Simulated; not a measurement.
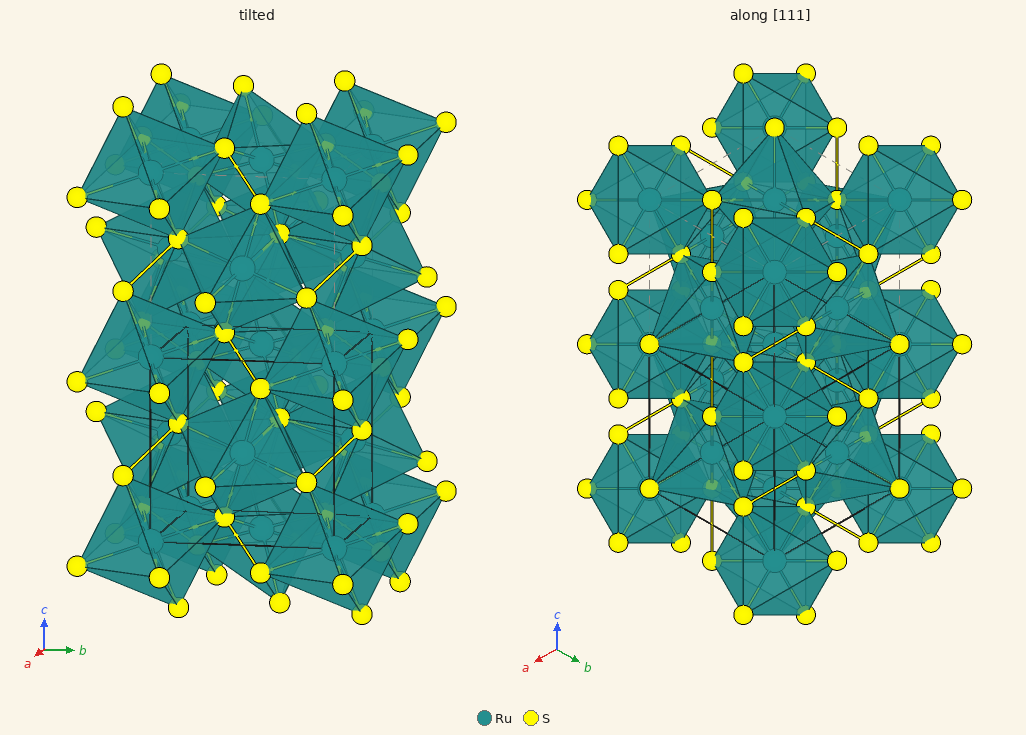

An orthographic polyhedral view of the structure, slightly off an axis and along [111]. A 1×1×2 array of cells is drawn; the conventional unit cell has the solid edges. A few atoms beyond the faces are included. Cell: a = 5.582 Å, b = 5.582 Å, c = 5.582 Å, α = 90.00°, β = 90.00°, γ = 90.00°.

Describe the crystal.

- Its composition is RuS₂.
- The atoms follow space group Pa-3 (No. 205); the Bravais lattice is primitive cubic.
- It belongs to the family called pyrite.
- One cell contains 4 Ru, 8 S, 12 atoms in all.
- Counting atoms within bonding range gives coordination numbers of Ru 6 and S 4.

The structure is a structure as deposited in the Crystallography Open Database, scaled to 100.6 % of the listed volume; no relaxation was done. It was run through an electronic-structure code as a DFT input.

At this level of theory the cell isn't at rest (compressed, at 7 GPa and force components up to 0.8 eV/Å), so its distances can differ from those at equilibrium, the more so the softer the solid.

The run behind this (12 atoms in its input) took 99 s of wall time on one thread (processor not recorded). The program was a development build.
